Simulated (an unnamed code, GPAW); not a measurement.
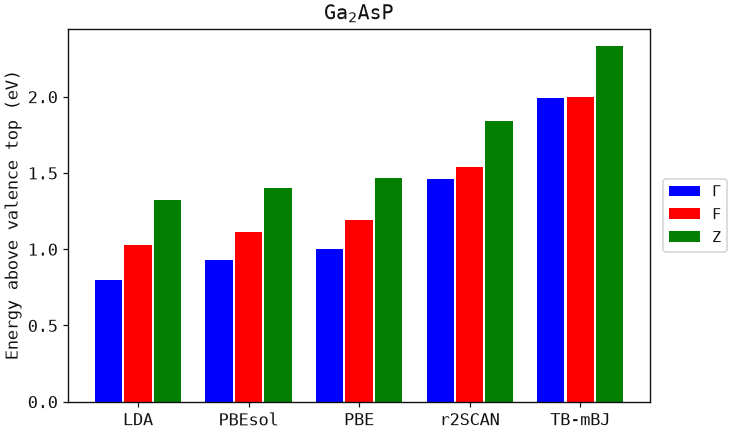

Lowest conduction level at each named k point, counted from the valence-band top at Γ, by several methods on one cell of Ga2AsP, space group R3m (No. 160), 4 atoms in the primitive cell; a = 3.930 Å, c = 19.252 Å (hexagonal axes). All runs are without spin-orbit coupling and carry no moments. In reduced coordinates of the cell that was run, F is (0.5, 0.5, 0) and Z is (0.5, 0.5, 0.5).

| method | program | Γ (eV) | F (eV) | Z (eV) |
| --- | --- | --- | --- | --- |
| LDA | unnamed code | 0.80 | 1.03 | 1.32 |
| PBEsol | unnamed code | 0.93 | 1.11 | 1.40 |
| PBE | unnamed code | 1.00 | 1.19 | 1.47 |
| r2SCAN | unnamed code | 1.46 | 1.54 | 1.84 |
| TB-mBJ | GPAW | 1.99 | 2.00 | 2.33 |

### One method is left out: HSE06. Predict its row. It was run as: HSE06, unnamed-code PAW, 6×6×6 k mesh, 420 eV cutoff, Fermi-Dirac smearing of 0.05 eV (unnamed code).

HSE06 gives 1.86 eV at Γ, 1.96 eV at F and 2.29 eV at Z, which is +0.86 eV from PBE at Γ.

### Does HSE06 shift these levels rigidly from PBE?

The shifts are +0.86 eV at Γ, +0.77 eV at F and +0.82 eV at Z, and at points that aren't plotted +0.72 eV (L): over the named points that both runs hold, a spread of 0.14 eV on a mean of 0.79 eV, so one shift describes them only roughly.

### How do the methods rank at Γ?

From low to high: LDA 0.80, PBEsol 0.93, PBE 1.00, r2SCAN 1.46, HSE06 1.86, TB-mBJ 1.99 eV. Too close to rank are HSE06 against TB-mBJ (different programs, potentials and cutoffs).

Settings. LDA: unnamed-code PAW, 8×8×8 k mesh, 420 eV cutoff, Fermi-Dirac smearing of 0.05 eV (unnamed code). PBEsol: unnamed-code PAW, 8×8×8 k mesh, 420 eV cutoff, Fermi-Dirac smearing of 0.05 eV (unnamed code). PBE: unnamed-code PAW, 8×8×8 k mesh, 420 eV cutoff, Fermi-Dirac smearing of 0.05 eV (unnamed code). r2SCAN: unnamed-code PAW, 8×8×8 k mesh, 500 eV cutoff, Fermi-Dirac smearing of 0.05 eV (unnamed code). TB-mBJ: GPAW PAW data sets for LDA (gpaw-data 1.2.1), 6×6×6 k mesh, 600 eV cutoff, Fermi-Dirac smearing of 0.05 eV (GPAW).

These are six of the 9 methods that were run on this cell. The runs come from different programs and meshes, which adds differences of its own. Spin-orbit coupling is left out, which matters for As. The cell comes from a database of computed structures, and whether it is the stable form of this composition wasn't checked. LDA, PBEsol, r2SCAN, HSE06 and TB-mBJ: the PAW data sets were made with another functional. LDA, GGA and most meta-GGA functionals understate gaps. HSE06: the k mesh is thin for exact exchange. TB-mBJ: this is a model potential built to give gaps, with no total energy. TB-mBJ: the potentials hold the d shell of Ga in the core, which widens gaps. In reduced coordinates of the cell that was run, L is (0.5, 0, 0).

Wall time of the runs with 4 atoms in the input: PBE single point in the unnamed code, 8 s on 2 threads; PBEsol single point in the unnamed code, 9.3 s on one thread; LDA band structure in the unnamed code, 28 s on one thread; r2SCAN band structure in the unnamed code, 37 s on one thread; HSE06 band structure in the unnamed code, 3.1 min on one NVIDIA H100 GPU, with 2 threads. They ran on 1 to 2 threads of various AMD EPYC, Arm Neoverse and Intel Xeon processors, plus one NVIDIA H100 GPU for one of the runs. Each time covers all that its run computed. The hosts were shared, and the unnamed code was a development build.
